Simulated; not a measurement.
Take the following structure.

```cif
data_structure
_symmetry_space_group_name_H-M 'C m'
_symmetry_Int_Tables_number 8
_cell_length_a 10.9911
_cell_length_b 6.3424
_cell_length_c 5.1412
_cell_angle_alpha 90.000
_cell_angle_beta 90.003
_cell_angle_gamma 90.000
_cell_volume 358.40
loop_
_atom_site_label
_atom_site_type_symbol
_atom_site_symmetry_multiplicity
_atom_site_Wyckoff_symbol
_atom_site_fract_x
_atom_site_fract_y
_atom_site_fract_z
_atom_site_occupancy
Ga1 Ga 2 a 0.33356 0.50000 0.50113 1
Al1 Al 2 a 0.33427 0.00000 0.50159 1
Ga2 Ga 4 b 0.08261 0.25107 0.50091 1
Al2 Al 4 b 0.41614 0.24902 0.00254 1
Ga3 Ga 2 a 0.16767 0.00000 0.00133 1
Al3 Al 2 a 0.16697 0.50000 0.00226 1
N1 N 2 a 0.33355 0.50000 0.11445 1
N2 N 2 a 0.33748 0.00000 0.12906 1
N3 N 4 b 0.08129 0.25556 0.11671 1
N4 N 4 b 0.41448 0.24439 0.63014 1
N5 N 2 a 0.17049 0.00000 0.61733 1
N6 N 2 a 0.16695 0.50000 0.63224 1
```

Q: Summarise the structure in words.

A: The stoichiometry is AlGaN$_{2}$. Space group Cm (No. 8), lattice base-centred monoclinic. Content of the cell: 8 Al, 8 Ga, 16 N (Z = 8). Each Ga has four N in a tetrahedral arrangement at 1.95 to 1.99 Å. About every Al there are four N in a tetrahedral arrangement at 1.90 to 1.92 Å. With all contacts inside bonding distance counted, the coordination numbers are N 4. The bonds build a three-dimensional framework.

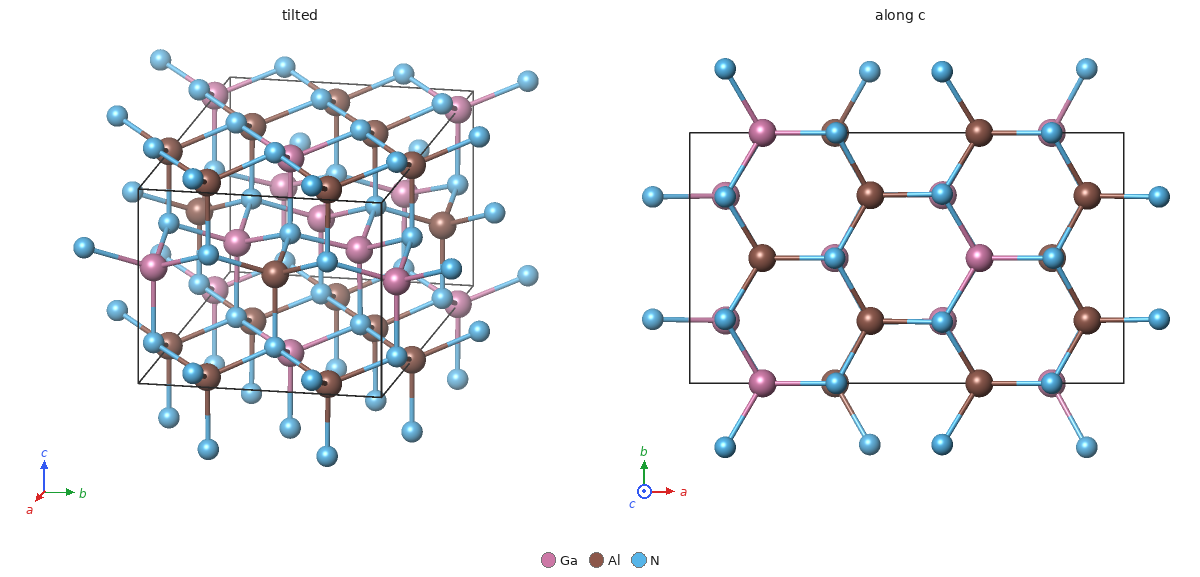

The figure gives a ball-and-stick picture of the atoms, viewed slightly off an axis and along the c axis. Atoms at the boundary of the conventional unit cell (the box) are drawn once for each face, edge or corner they touch. A few atoms beyond the faces are included. Colours: aluminium brown, gallium pink, nitrogen blue.

The model was built from a structure listed in the Materials Project, with elements exchanged, so it need not be a known form of the compound. It is drawn as it came out of a relaxation with the program, DFT PBE, scalar-relativistic, plane waves, PAW.

Run time: the PBE cell relaxation behind this (16 atoms in its input) took 4.3 min on 2 threads of Arm Neoverse V1, with a peak memory of 0.85 GiB. Launch command: `dft run input.yaml --threads 2 --pin off --max-ram 5120MiB --backend cpu --events-out ev --progress --plain --runs-dir out`. The host was shared, and the program was a development build.
